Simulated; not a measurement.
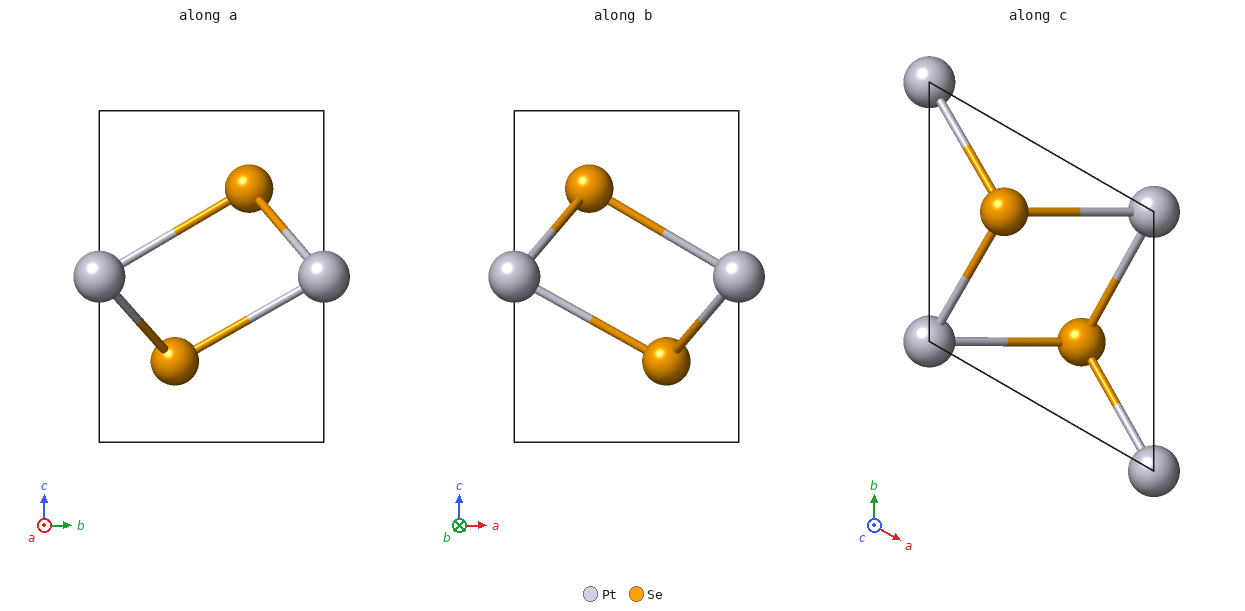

Ball-and-stick representation of a periodic structure, projected along the a axis, along the b axis and along the c axis. The edges of the unit cell are marked.

Edges and angles: a = 3.772 Å, b = 3.772 Å, c = 4.822 Å, α = 90.00°, β = 90.00°, γ = 120.00°.

Read off the composition.

PtSe₂. The cell holds 1 Pt, 2 Se, counting shared atoms by their share.

What is Se bonded to?

Three Pt in a trigonal pyramidal arrangement at about 2.5 Å.

Describe the connectivity.

The contacts within bonding distance build PtSe2 layers parallel to (001).

What pseudo-symmetry does the cell have?

It is a distorted form of a primitive hexagonal structure, space group P-3m1 (No. 164) within 0.25 Å: cadmium iodide (CdI₂, 1T) type.

Its origin is a structure as deposited in the Crystallography Open Database. The cell was then strained or its atoms displaced on purpose. It went into a calculation with the program.

Time and hardware: the PBE+D3(BJ) single point behind this (3 atoms in its input) took 22 s of wall time on 2 threads of Intel Xeon 6975P-C (Granite Rapids), with a peak memory of 1 GiB. The host was shared with other jobs. The program was a development build.
